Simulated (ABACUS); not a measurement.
# A series of single points on RbCl

System: RbCl (2 atoms in the cell).
Method: Kohn-Sham DFT of a periodic cell, PBEsol, PseudoDojo NC SR 0.4.1 PBEsol standard, no spin polarisation (ABACUS 3.10.1).

The 7 runs differ only in the geometry, by an even scaling of the cell at fixed fractional positions. The structure derives from an entry of the Crystallography Open Database.

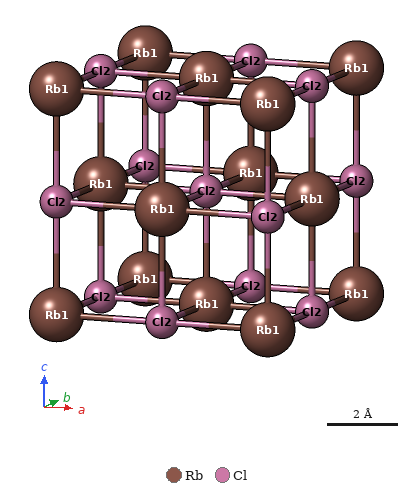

Figure 1. The structure of run 4 (ball-and-stick view of the cell 4 times as large as that of the calculation, set on its symmetry axes, seen slightly off an axis; atoms are numbered from 1 in the order of the input).

### Input file of run 4
```
INPUT_PARAMETERS
suffix              RbCl
calculation         scf
basis_type          pw
pseudo_dir          ./
symmetry            1
dft_functional      pbesol
ecutwfc             58
pseudo_rcut         7
nspin               1
nbands              12
ks_solver           dav
smearing_method     fd
smearing_sigma      0.00367493
scf_thr             1e-08
scf_nmax            100
mixing_type         broyden
mixing_beta         0.7
cal_force           1
cal_stress          1
kpar                4
```

### File STRU of run 4
```
ATOMIC_SPECIES
Rb 85.4678 Rb.upf
Cl 35.4500 Cl.upf

LATTICE_CONSTANT
1.8897261246

LATTICE_VECTORS
0.0000000000 3.2740000000 3.2740000000
3.2740000000 0.0000000000 3.2740000000
3.2740000000 3.2740000000 0.0000000000

ATOMIC_POSITIONS
Direct

Rb
0.0
1
0.0000000000 0.0000000000 0.0000000000 1 1 1

Cl
0.0
1
0.5000000000 0.5000000000 0.5000000000 1 1 1
```

### File KPT of run 4
```
K_POINTS
0
Gamma
7 7 7 0 0 0
```

Command:
```bash
OMP_NUM_THREADS=1 mpirun -np 4 abacus > log
```

Run 3 differs from it as follows:
```diff
-0.0000000000 3.2740000000 3.2740000000
-3.2740000000 0.0000000000 3.2740000000
-3.2740000000 3.2740000000 0.0000000000
+0.0000000000 3.2520261836 3.2520261836
+3.2520261836 0.0000000000 3.2520261836
+3.2520261836 3.2520261836 0.0000000000
```

### Results, with one run withheld

```csv
run,volume per atom (Å³),"free energy per atom, from the lowest run given (meV)",pressure (GPa),gap on the mesh (eV)
1,32.989,6.88,1.13,5.08
2,33.690,2.82,0.69,5.01
3,34.392,?,?,?
4,35.094,0.00,−0.05,4.89
5,35.796,0.83,−0.36,4.83
6,36.498,2.94,−0.63,4.78
7,37.200,6.15,−0.87,4.72
```

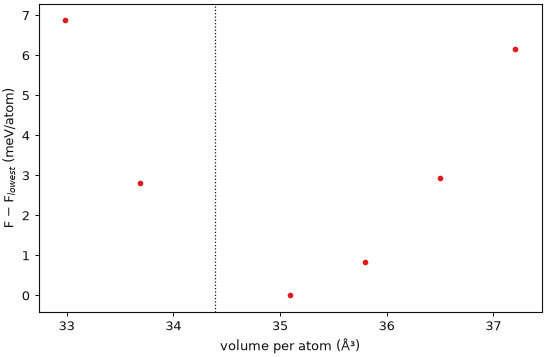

Figure 2. Free energy per atom of the runs given; the dotted line marks run 3.

Estimate the energy of run 3 from the others.

A cubic polynomial in V^(−2/3) (the Birch–Murnaghan form), fitted to the 6 runs given, misses them by under 0.01 meV per atom. With x = V^(−2/3) − 0.09318 Å⁻², it reads F = 0.017557 − 224.05 x + 4.6323e+05 x² + 3.1623e+06 x³ (meV per atom). At run 3 it gives 0.60 meV per atom, and the run itself gives 0.60. The slope of the fit gives a pressure −dF/dV of 0.31 GPa there, and the run prints 0.30 GPa. The fit has its minimum at 35.021 Å³ per atom, where V d²F/dV² gives 16.5 GPa: the bulk modulus at this level, since symmetry fixes the shape and the positions. The gap on the mesh goes, without turning, from 5.08 eV in run 1 to 4.72 eV in run 7; run 3 has 4.95 eV. These are gaps of this functional on this mesh, which can miss the band edges; they aren't the measured gap.

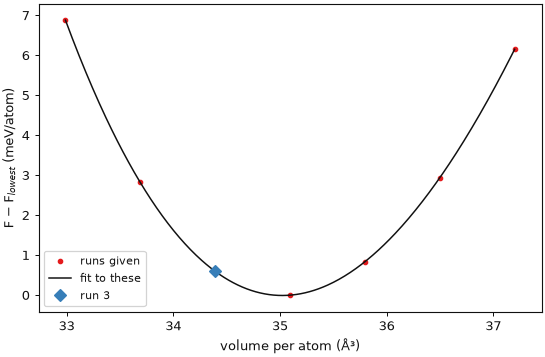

Figure 3. The fit and the withheld run.

### Some lines of the output (run 3)
```
[...]
                          Volume (Bohr^3) = 464.182
                             Volume (A^3) = 68.7847
 E_Fermi        0.2743283026         3.7324280381
 E_Fermi        0.2479605581         3.3736764688
 E_Fermi        0.2467624307         3.3573751104
 E_Fermi        0.2463879899         3.3522805812
 E_Fermi        0.2204829540         2.9998244861
 E_Fermi        0.2206210185         3.0017029498
 E_KS(sigma->0) -87.0907411590       -1184.9303228056
 E_Fermi        0.2206502878         3.0021011789
 final etot is -1184.9303228 eV
 EFERMI = 3.0021011789 eV
 TOTAL-PRESSURE: 2.976607 KBAR
 !FINAL_ETOT_IS -1184.9303228055630370 eV
```

Cost: 7 timed runs behind this (PBEsol equation of state; inputs of 2 atoms) needed 4.8 to 13 s of wall time each (median 10 s), on 4 MPI ranks of Intel Xeon Platinum 8488C (Sapphire Rapids). The hosts were shared with other jobs.
